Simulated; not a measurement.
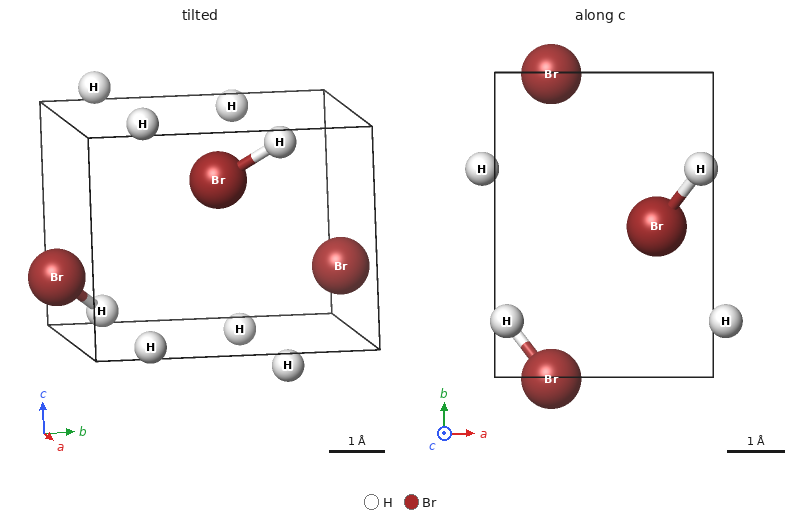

Drawn in the ball-and-stick manner and seen slightly off an axis and along the c axis. The conventional unit cell is outlined; an atom on or near a face, edge or corner is repeated at each equivalent position.

Unit-cell dimensions: a = 3.91 Å, b = 5.38 Å, c = 4.13 Å, α = 90.00°, β = 98.95°, γ = 90.00°.

Q: Formula?

A: HBr. The cell holds 2 H, 2 Br, counting shared atoms by their share.

Q: Give the space group.

A: P2_1 (No. 4), with H on 2a and Br on 2a.

Q: What lies around H?

A: One Br at about 1.5 Å.

Q: What are the neighbours of Br?

A: Each Br has one H at about 1.5 Å.

Q: How far does the bonding extend?

A: The bonds build separate HBr groups.

It goes back to a structure based on an entry of the Crystallography Open Database. The cell was then strained or its atoms displaced on purpose. The program was used for an electronic-structure calculation on it.

Cost: the PBE single point behind this (4 atoms in its input) took 4 s (wall time) on 4 threads of Arm Neoverse V1, with a peak memory of 0.42 GiB. The host was shared, and the program was a development build.
